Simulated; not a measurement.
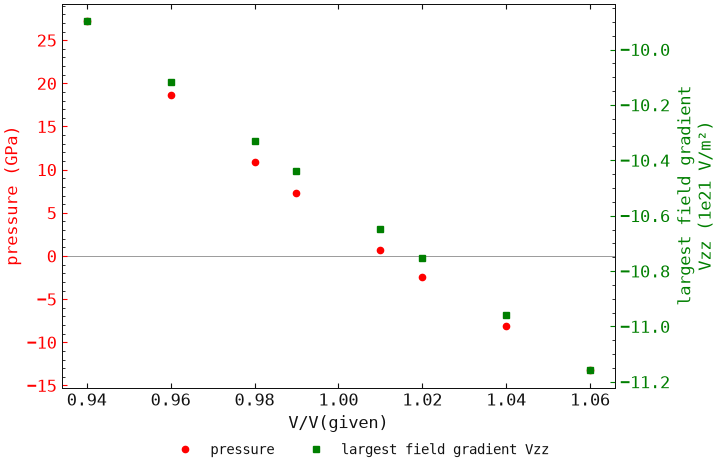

How it was computed, with an electronic-structure code: periodic Kohn-Sham DFT of a crystal at fixed atoms, scaled to the stated factor times the given cell; pressure positive in compression. Level: PBEsol.

- method: all-electron PAW
- relativity: scalar
- k mesh: 6×6×9
- occupations: Fermi–Dirac
- smearing width: 0.03 eV
- nucleus: Gaussian

Cell as given: a = 4.180 Å, b = 4.180 Å, c = 2.668 Å, α = 90.00°, β = 90.00°, γ = 90.00°; 6 atoms.

**Figure.** Pressure and largest field gradient Vzz against V/V(given) for SiO₂, space group P4_2/mnm (No. 136).

V(given) is 7.77 Å³/atom.

The pressure falls from 27.2 GPa at V/V(given) 0.94 to −13.3 GPa at 1.06, and changes sign near 1.01. The largest field gradient Vzz falls from −9.897 1e21 V/m² at V/V(given) 0.94 to −11.159 1e21 V/m² at 1.06. The volume at zero pressure from a fit of the pressures is 7.86 Å³/atom. The bulk modulus from that fit is 316 GPa.

Caveats: the atomic fractions, and in a volume scan the shape, are frozen while scaling, which makes layered, chain and framework solids too stiff.

One of the inputs:
```
crystal:
  lattice:
    - [4.1939874774, 0.0, 0.0]
    - [0.0, 4.1939874774, 0.0]
    - [0.0, 0.0, 2.676663188]
  atoms:
    - { symbol: Si, position: [0.0, 0.0, 0.0] }
    - { symbol: Si, position: [0.5, 0.5, 0.5] }
    - { symbol: O, position: [0.3067, 0.3067, 0.0] }
    - { symbol: O, position: [0.1933, 0.8067, 0.5] }
    - { symbol: O, position: [0.6933, 0.6933, 0.0] }
    - { symbol: O, position: [0.8067, 0.1933, 0.5] }
kpoints:
  mp_grid: { grid: [6, 6, 9] }
scf:
  occupations: { method: fermi_dirac, width: 0.03 }
hamiltonian:
  xc: pbesol
  pseudopotentials: { kind: all_electron, datasets: crystal }
output:
  forces: true
  stress: true
  eigenvalues: true
  efg: { contact_densities: true }
```

Launched with:
```bash
dft run input.yaml --threads 2 --pin off --max-ram 8192MiB --backend cpu --events-out ev --progress --plain --runs-dir out
```

Cost: 8 timed runs behind this (inputs of 6 atoms) took 7.3 to 11 s of wall time each (median 8.4 s), on 2 threads of Intel Xeon Platinum 8488C (Sapphire Rapids). The hosts were shared with other jobs. The program was a development build.
